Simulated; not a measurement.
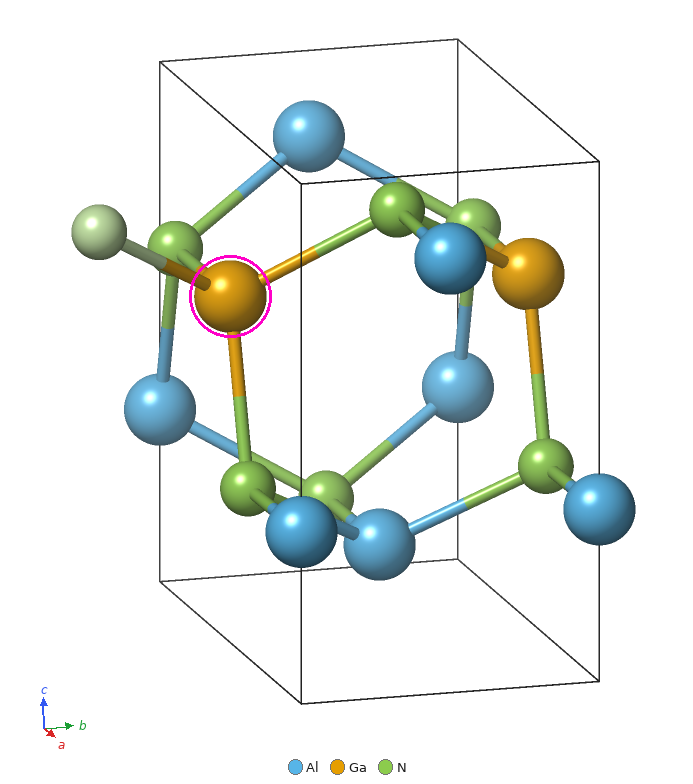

An orthographic ball-and-stick view of the structure, slightly off an axis. Thin lines show the conventional unit cell, with boundary atoms drawn in all their periodic places. The neighbours of the ringed atom that lie outside the box are added in fainter colours.

Edges and angles: a = 4.891 Å, b = 3.045 Å, c = 5.270 Å, α = 90.00°, β = 90.04°, γ = 90.00°.

Work out the formula from the picture.

Answer. Al3GaN4. The cell holds 3 Al, 1 Ga, 4 N, counting shared atoms by their share.

What is the environment of the ringed atom?

Answer. It is the only gallium atom in the cell, bonded to four N in a tetrahedral arrangement at about 1.9 Å.

Which of the 230 space groups is it?

Answer. Pm (No. 6).

Is the bonded network molecular, chain-like, layered or three-dimensional?

Answer. The bonds build a three-dimensional framework.

Starting structure: a structure listed in the Materials Project. It was relaxed with the program, DFT r2SCAN, scalar-relativistic, plane waves, PAW under a constraint or pressure on the cell, so some stress remains.

At this level of theory the cell isn't at rest (compressed, at 20 GPa), so its distances can differ from those at equilibrium, the more so the softer the solid.

The run behind this (8 atoms in its input) needed 78 s on 2 threads of Intel Xeon at 2.7 GHz, with a peak memory of 0.6 GiB. The command was `dft run input.yaml --threads 2 --pin off --max-ram 5120MiB --backend cpu --events-out ev --progress --plain --runs-dir out`. The host was shared, so the time is rough. The program was a development build.
